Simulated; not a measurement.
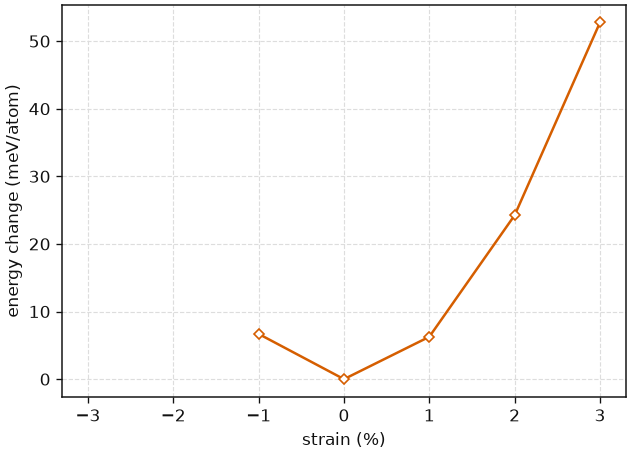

The picture above shows the energy change against strain for HfGeS, space group P4/nmm (No. 129).

Structure:
```
CELL_PARAMETERS angstrom
3.58481 0.00000 0.00000
0.00000 3.58481 0.00000
0.00000 0.00000 7.89885
ATOMIC_POSITIONS crystal
Hf 0.00000 0.50000 0.27544
Hf 0.50000 0.00000 0.72456
Ge 0.00000 0.00000 0.00000
Ge 0.50000 0.50000 0.00000
S 0.00000 0.50000 0.61884
S 0.50000 0.00000 0.38116
```

Method: energy, stress and cell of a relaxed crystal along a series of strains, atoms and what the cell freedom names relaxed within the symmetry; plane waves with PAW datasets, Γ-centred k mesh; energies extrapolated to zero smearing. Level: PBEsol, no spin polarisation.

- wave cutoff: 420 eV
- k mesh: 10×10×6
- occupations: Gaussian
- smearing width: 0.1 eV
- strain kind: isotropic
- cell freedom: cell held, all vectors scaled

The points at strain −3 % and −2 % are left out of the plot. What values does the calculation give there?

| strain (%) | energy change (meV/atom) |
| --- | --- |
| −3 | 64.72 |
| −2 | 27.76 |

Wall time of the runs with 6 atoms in the input: PBEsol single point, 29 s; PBEsol relaxation (6 runs), 98 s to 2.6 min each. They ran on one thread of Arm Neoverse V1. Each time covers all that its run computed. The hosts were shared, so the times are rough. The program was a development build.
